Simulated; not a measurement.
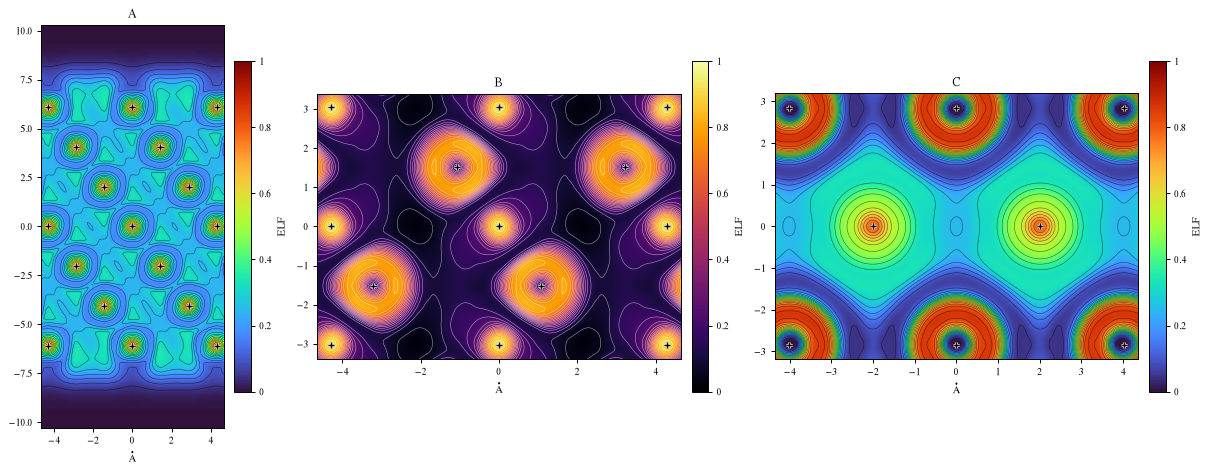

The electron localisation function of 3 systems, each on a plane through atoms (crosses mark nuclei in the plane).

These are results of an electronic-structure code, DFT PBE, scalar-relativistic, plane waves, PAW, not measurements.

System 1: Cu2O, the (11̄0) plane of the conventional cell. Space group Pn-3m; computed without spin polarisation.

```xyz
6
Lattice="4.2982 0.0000 0.0000 0.0000 4.2982 0.0000 0.0000 0.0000 4.2982" Properties=species:S:1:pos:R:3 pbc="T T T"
Cu    1.0746    1.0746    1.0746
Cu    1.0746    3.2237    3.2237
Cu    3.2237    3.2237    1.0746
Cu    3.2237    1.0746    3.2237
O     0.0000    0.0000    0.0000
O     2.1491    2.1491    2.1491
```

System 2: Ni (slab), the (110) plane of the calculation cell, a cut from vacuum to vacuum. Spin-polarised.

System 3: SrHg, the (011) plane of the conventional cell. Space group Pm-3m.

**Which map belongs to which system?**

Panel A is system 2, Ni: the plane holds Ni. Ni–Ni (2.49 Å): the ELF is about 0.25 at the midpoint (no localised pair shows between them). Panel B is system 1, Cu2O: the plane holds Cu and O. Cu–O (1.86 Å): the ELF peaks at about 0.85 in the valence shell of O, 0.6 Å from its nucleus, and is about 0.25 at the midpoint (no localised pair shows between them). Panel C is system 3, SrHg: the plane holds Sr and Hg. Sr–Hg (3.48 Å): the ELF is about 0.15 at the midpoint (no localised pair shows between them).

Wall-clock times: PBE cell relaxation (2 atoms), 18 s on one thread of Arm Neoverse V1; PBE single point (2 runs, 6 to 7 atoms), 35 to 69 s each on 2 threads of Arm Neoverse V2. Launch command of the longest: `dft run input.yaml --threads 2 --pin off --max-ram 5120MiB --backend cpu --events-out ev --progress --plain --runs-dir out`. This isn't a like-for-like benchmark. The hosts were shared, so the times are rough. The program was a development build.
